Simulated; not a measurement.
## Ti: 8 runs along one coordinate

System: Ti (2 atoms in the cell).
Method: DFT PBE, scalar-relativistic, plane waves, PAW, no spin polarisation.

The 8 runs differ only in the geometry, by a strain of the cell at fixed fractional positions. Against run 5, the strain is εxx = −0.01 η, εxy = η and εyy = −0.01 η. The structure derives from an entry of the Crystallography Open Database.

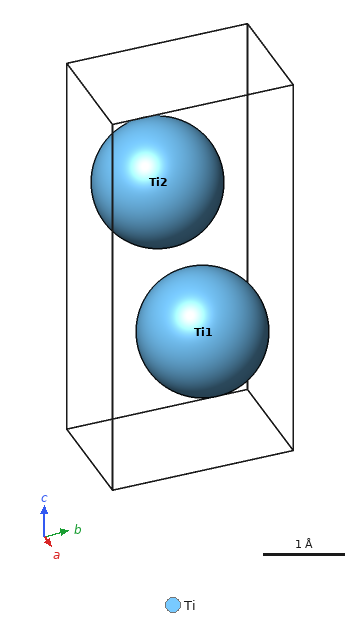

Figure 1. The structure of run 5 (spheres-only view of the cell of the calculation, seen slightly off an axis; atoms are numbered from 1 in the order of the input). An atom can appear more than once, as a periodic image.

## Input of run 5
```yaml
crystal:
  lattice:
    - [2.9499978604, 0.0331874759, 0.0]
    - [-1.446257733, 2.5381793502, 0.0]
    - [0.0, 0.0, 4.686]
  atoms:
    - { symbol: Ti, position: [0.3333333333, 0.6666666667, 0.25] }
    - { symbol: Ti, position: [0.6666666667, 0.3333333333, 0.75] }
basis:
  ecutwfc: 420
kpoints:
  mp_grid: { grid: [18, 18, 10] }
hamiltonian:
  xc: pbe
scf:
  occupations: { method: gaussian, width: 0.15 }
output:
  forces: true
  stress: true
  eigenvalues: true
```

Command:
```bash
dft run input.yaml --threads 1 --pin off --max-ram 2560MiB --backend cpu --events-out ev --progress --plain --runs-dir out
```

Run 6 differs from it as follows:
```diff
-    - [2.9499978604, 0.0331874759, 0.0]
-    - [-1.446257733, 2.5381793502, 0.0]
+    - [2.9499978604, 0.0553124599, 0.0]
+    - [-1.4270969348, 2.5271168583, 0.0]
```

## Results, with one run withheld

```tsv
run	strain parameter η (%)	free energy per atom, from the lowest run given (meV)	pressure (GPa)
1	−4.1255	12.04	−1.44
2	−2.6253	2.91	−1.59
3	−0.7501	0.00	−1.63
4	−0.3750	0.58	−1.62
5	0.0000	1.55	−1.61
6	0.7501	?	?
7	1.1251	6.74	−1.53
8	1.5002	9.21	−1.49
```

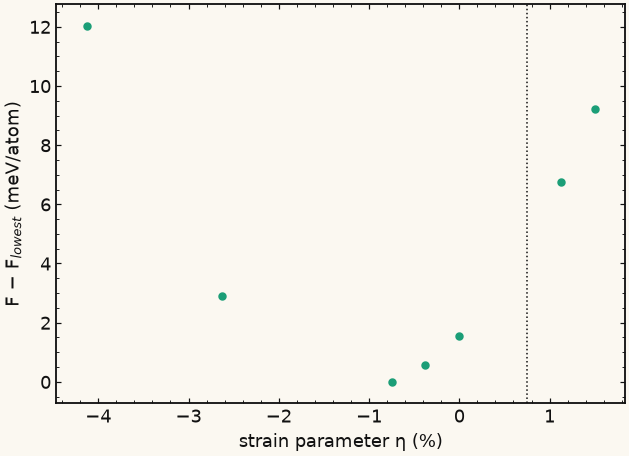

Figure 2. Free energy per atom of the runs given; the dotted line marks run 6.

Estimate the energy of run 6 from the others.

A cubic polynomial in the coordinate, fitted to the 7 runs given, misses them by at most 0.02 meV per atom. With x = η + 0.7501, it reads F = 0.014915 + 1.0086 x + 1.3641 x² + 0.0028375 x³ (meV per atom). At run 6 it gives 4.61 meV per atom, and the run itself gives 4.64. The fit has its minimum at η = −1.1202 %.

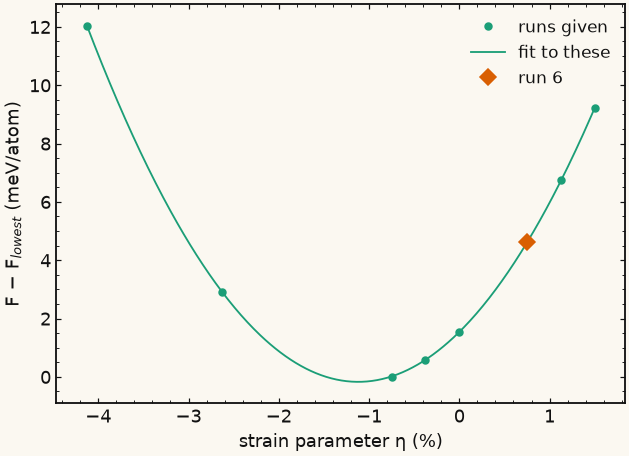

Figure 3. The fit and the withheld run.

## Output, shortened to warnings, some set-up lines, iterations and results (run 6)
```
Basis set: ecut = 420 eV, 687 PW (Γ), exchange–correlation on 40×40×64 points (8 copies of the dense FFT grid, shifted against one another)
Symmetry: 4 space group operations
k-points: 984 of 3240
Initial density: superposition of atomic densities (neutral atoms: chi_scale 0, normalization atom), corrected by the library's trained network
[...]
SCF iter   1: F=—  HF=-4999.333171 eV  |F-HF|=—  |Δ(HF+E_count)|=         —  Δρ=4.66e-3  dr2=3.59e-3  ethr=1.77e-3  ⟨swp⟩=3.3  Hψ=60324  notcnv=0
SCF iter   2: F=—  HF=-4999.332470 eV  |F-HF|=—  |Δ(HF+E_count)|=   7.01e-4  Δρ=2.33e-3  dr2=9.70e-4  ethr=1.50e-5  ⟨swp⟩=1.0  Hψ=23630  notcnv=0
SCF iter   3: F=—  HF=-4999.332650 eV  |F-HF|=—  |Δ(HF+E_count)|=   1.80e-4  Δρ=3.05e-4  dr2=1.37e-5  ethr=4.04e-6  ⟨swp⟩=2.4  Hψ=23277  notcnv=0
SCF iter   4: F=—  HF=-4999.332686 eV  |F-HF|=—  |Δ(HF+E_count)|=   3.66e-5  Δρ=7.75e-5  dr2=1.80e-6  ethr=5.72e-8  ⟨swp⟩=2.7  Hψ=28504  notcnv=0
SCF iter   5: F=-4999.332686 eV  HF=-4999.332686 eV  |F-HF|=3.86e-9  |Δ(HF+E_count)|=   5.55e-7  Δρ=9.66e-6  dr2=2.32e-8  ethr=7.49e-9  ⟨swp⟩=2.3  Hψ=26032  notcnv=0
SCF iter   6: F=-4999.332686 eV  HF=-4999.332686 eV  |F-HF|=1.90e-10  |Δ(HF+E_count)|=   3.25e-9  Δρ=1.40e-6  dr2=4.27e-10  ethr=9.67e-11  ⟨swp⟩=1.9  Hψ=48374  notcnv=0
SCF 1 converged in 6 iterations: F = -4999.332686 eV  dr2 = 4.27e-10
SCF converged after 6 iterations
Free energy (F): -4999.332686 eV
Harris-Foulkes:  -4999.332686 eV  (|F-HF|=1.90e-10)
Internal energy: -4999.308292 eV  (E = F + TS)
E sigma→0 (E₀):  -4999.320489 eV
Entropy (-TS):   -0.024394 eV (-12.197 meV/atom)
Fermi energy:    13.121416 eV
--- Per-component energies (eV) ---
  E_band       = -321.299218
  E_kinetic    = 543.916725
  E_local      = -1643.824642  (includes V_loc(G=0)·N_el)
  E_nonlocal   = 16.046863
  E_hartree    = 673.788338
  E_xc         = -194.664572
  E_vxc        = -243.506277  (∫ρ·V_xc dr)
  E_paw        = -2095.009247  (= ΣΔE_a)
  E_vpaw       = -341.508732  (= ΣTr[D̂ρ^β])
  E_aug_tail   = 0.000232  (compensation charges beyond the density's cutoff)
  E_ewald      = -2299.561988
  E_smearing   = -0.024394  (= −TS)
  E_closure    = 0.000000  (closes the sum)
  Σ components = -4999.332686   (vs F -4999.332686, Δ=0.00e0)
--- Forces (eV/Å), atoms counted from 1 ---
  atom   1  Ti    -0.10127725     0.00480587     0.00000000
  atom   2  Ti     0.10127725    -0.00480587     0.00000000
  max |Σ_I F_I| component: 0.00e0 eV/Å
--- Stress (GPa, compression-positive) ---
       -1.400886      -2.346963       0.000000
       -2.346963      -1.297770       0.000000
        0.000000       0.000000      -1.979031
  P = ⅓ Tr σ = -1.5592 GPa (-15.592 kbar)
```

Run times: 8 timed runs behind this (PBE single point; inputs of 2 atoms) took 17 to 25 s of wall time each (median 18 s), on one thread of Intel Xeon Platinum 8488C (Sapphire Rapids). The hosts were shared, and the program was a development build.
